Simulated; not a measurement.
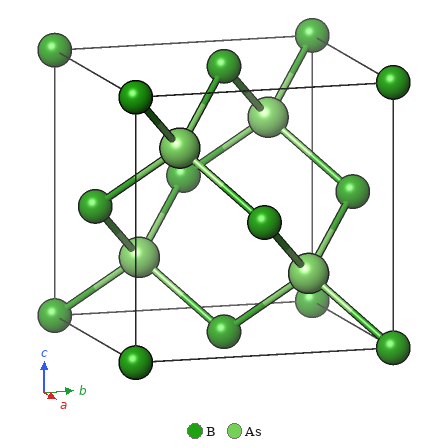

System: BAs, space group F-43m (No. 216). The picture shows the conventional cell.

The given structure:
```
CELL_PARAMETERS angstrom
0.00000 2.27698 2.27698
2.27698 0.00000 2.27698
2.27698 2.27698 0.00000
ATOMIC_POSITIONS crystal
B 0.00000 0.00000 0.00000
As 0.75000 0.75000 0.75000
```

How it was computed, with an electronic-structure code: optical phonons of an insulator on the approach to the zone centre along x, y and z with the field of polar modes, imaginary frequencies are negative; plane waves with PAW datasets. Level: PBE, no spin polarisation.

- wave cutoff: 420 eV
- k mesh: 10×10×10
- occupations: fixed
- pressure: 30 GPa

Predict the polar optical modes, transverse and longitudinal, approaching the zone centre along x.

The transverse (TO, twofold) lines lie at 796.1 and the longitudinal (LO) ones at 808.4 cm⁻¹, the same along x, y and z by the cubic symmetry.

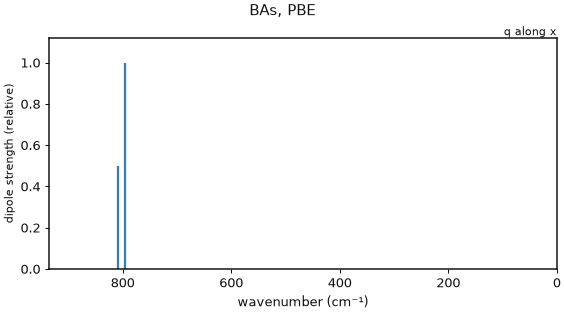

The spectrum is scaled to its strongest line.

Caveats: a crossing between the sampled k points may be missed; response not fully shown to be converged on the k mesh.

The PBE phonon run behind this needed 61 s of wall time on one thread of Intel Xeon Platinum 8259CL (Skylake/Cascade Lake), with a peak memory of 0.6 GiB. The command was `dft run input.yaml --threads 1 --pin off --max-ram 3072MiB --backend cpu --events-out ev --progress --plain --runs-dir out`. The host was shared with other jobs. The program was a development build.
